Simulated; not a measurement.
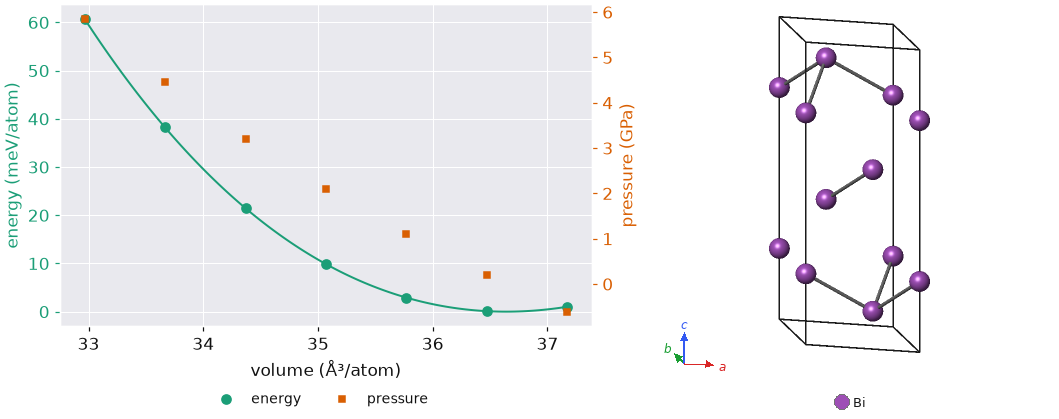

Plotted: energy and pressure against volume for Bi, space group R-3m (No. 166). The conventional cell is drawn beside the plot.

Cell as given: a = 4.729 Å, b = 4.729 Å, c = 4.729 Å, α = 57.30°, β = 57.30°, γ = 57.30°; 2 atoms.

Calculation: plane-wave DFT, no spin polarisation; energies at scaled volumes of the given cell, shape and fractions fixed, counted from the fit's minimum, third-order Birch-Murnaghan fit. Level: PBE.

- k mesh: 7×7×7
- occupations: Fermi–Dirac
- smearing width: 0.05 eV
- potentials: built-in PAW
- wave cutoff: 420 eV
- density cutoff: 1680 eV

### How stiff is the solid, and where is its volume at rest?

A third-order Birch–Murnaghan fit gives V0 = 36.64 Å³/atom, B0 = 43.3 GPa and B′ = 4.7.

### What does the pressure do across the range?

It falls from 5.85 GPa at volume 32.97 Å³/atom to −0.61 GPa at 37.17 Å³/atom, and changes sign near 36.65 Å³/atom.

Note: spin-orbit coupling left out, heavy elements; the atomic fractions, and in a volume scan the shape, are frozen while scaling, which makes layered, chain and framework solids too stiff.

The PBE equation of state behind this (2 atoms in its input) took 14 s of wall time on 2 threads of Arm Neoverse V1. The host was shared, so the time is rough. The program was a development build.
